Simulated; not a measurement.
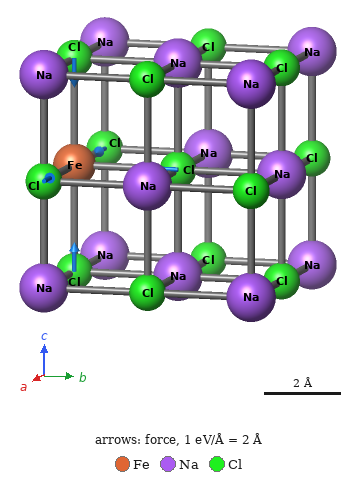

Starting geometry of a defect cell of composition Na$_{15}$FeCl$_{16}$ with the computed forces as blue arrows. The picture is a ball-and-stick view of the atoms within 5.0 Å of the atom that moves most (axes of the conventional cell (2 times the calculation's cell) (origin shifted)), seen slightly off an axis. Lengths and directions refer to the drawn axes.

Case: Fe on a Na site (a), charge +0, atoms relaxed at the host's cell.

These are results of DFT PBE, scalar-relativistic, plane waves, PAW, not measurements.

Input
```yaml
crystal:
  lattice:
    - [-5.6923955023, 5.6923955023, -5.6923955023]
    - [5.6923955023, -5.6923955023, -5.6923955023]
    - [-5.6923955023, -5.6923955023, 5.6923955023]
  atoms:
    - { symbol: Fe, position: [0.0, 0.25, 0.75], spin: 4.0 }
    - { symbol: Na, position: [0.75, 0.25, 1.0] }
    - { symbol: Na, position: [0.5, 0.25, 0.25] }
    - { symbol: Na, position: [0.25, 0.0, 0.75] }
    - { symbol: Na, position: [0.25, 0.25, 0.5] }
    - { symbol: Na, position: [1.0, 1.0, 1.0] }
    - { symbol: Na, position: [0.75, 0.0, 0.25] }
    - { symbol: Na, position: [0.5, 0.75, 0.75] }
    - { symbol: Na, position: [0.5, 0.0, 0.5] }
    - { symbol: Na, position: [0.25, 0.75, 1.0] }
    - { symbol: Na, position: [0.0, 0.75, 0.25] }
    - { symbol: Na, position: [0.75, 0.5, 0.75] }
    - { symbol: Na, position: [0.75, 0.75, 0.5] }
    - { symbol: Na, position: [0.5, 0.5, 1.0] }
    - { symbol: Na, position: [0.25, 0.5, 0.25] }
    - { symbol: Na, position: [0.0, 0.5, 0.5] }
    - { symbol: Cl, position: [0.75, 0.25, 0.5] }
    - { symbol: Cl, position: [0.5, 0.25, 0.75] }
    - { symbol: Cl, position: [0.25, 0.25, 0.0] }
    - { symbol: Cl, position: [0.0, 0.0, 0.5] }
    - { symbol: Cl, position: [0.0, 0.25, 0.25] }
    - { symbol: Cl, position: [0.75, 0.0, 0.75] }
    - { symbol: Cl, position: [0.5, 0.0, 0.0] }
    - { symbol: Cl, position: [0.25, 0.75, 0.5] }
    - { symbol: Cl, position: [0.25, 0.0, 0.25] }
    - { symbol: Cl, position: [0.0, 0.75, 0.75] }
    - { symbol: Cl, position: [0.75, 0.75, 0.0] }
    - { symbol: Cl, position: [0.5, 0.5, 0.5] }
    - { symbol: Cl, position: [0.5, 0.75, 0.25] }
    - { symbol: Cl, position: [0.25, 0.5, 0.75] }
    - { symbol: Cl, position: [0.0, 0.5, 0.0] }
    - { symbol: Cl, position: [0.75, 0.5, 0.25] }
  host:
    lattice:
      - [0.0, 2.8461977512, 2.8461977512]
      - [2.8461977512, 0.0, 2.8461977512]
      - [2.8461977512, 2.8461977512, 0.0]
    atoms:
      - { symbol: Na, position: [0.0, 0.0, 0.0] }
      - { symbol: Cl, position: [0.5, 0.5, 0.5] }
basis:
  ecutwfc: 420
  xc_grid: 2
kpoints:
  mp_grid: { grid: [2, 2, 2], shift: [0.5, 0.5, 0.5] }
hamiltonian:
  xc: pbe
scf:
  occupations: { method: gaussian, width: 0.01 }
output:
  forces: true
  stress: false
  eigenvalues: true
  populations: true
  charged_corrections:
    defect_position: [0.0, 0.25, 0.75]
    epsilon: [[6.5369, 0.0, 0.0], [0.0, 6.5369, 0.0], [0.0, 0.0, 6.5369]]
  write_density: true
  write_potential: true
  elf: true
  volumetric_format: npy
magnetization:
  spin_polarized: true
relax:
  adjacent_minimum: "off"
  f_tol: 0.025
  max_steps: 45
```

Run as
```bash
dft run input.yaml --threads 4 --pin off --max-ram 6144MiB --backend cpu --events-out ev --progress --plain --runs-dir out
```

### Is this structure relaxed? If not, where do the atoms go?

It isn't relaxed: the largest force vector, on Cl atoms, is 0.40 eV/Å. The atoms end up moving mostly along the starting forces (cosine between the two patterns 0.97). The largest moves, 0.16 Å, are those of Cl17, Cl19, Cl20, Cl22, Cl30 and Cl31. Cl20 goes along −b. Largest moves by element: Cl 0.16 Å, Na 0.05 Å. Fe stays in place. The lattice vectors keep their values. Near-neighbour distances that change, for instance: Na11–Cl20 2.846 → 3.010 Å, Fe1–Cl17 2.846 → 2.683 Å, Na13–Cl32 2.846 → 2.880 Å, Na13–Cl20 2.846 → 2.816 Å. Among the angles between lasting bonds that change: Na4–Cl20–Na7 180.0° → 174.7°, Na4–Cl20–Na11 90.0° → 87.4°, Fe1–Cl20–Na4 90.0° → 92.6°. The energy falls by 0.207 eV per cell of the calculation in 2 geometry steps. Largest force component: 0.4 eV/Å at the start, 0.013 eV/Å at the end.

The PBE relaxation behind this (32 atoms in its input) took 51 s (wall time) on 4 threads of Arm Neoverse V2, with a peak memory of 2.4 GiB. The machine was shared, and the program was a development build.
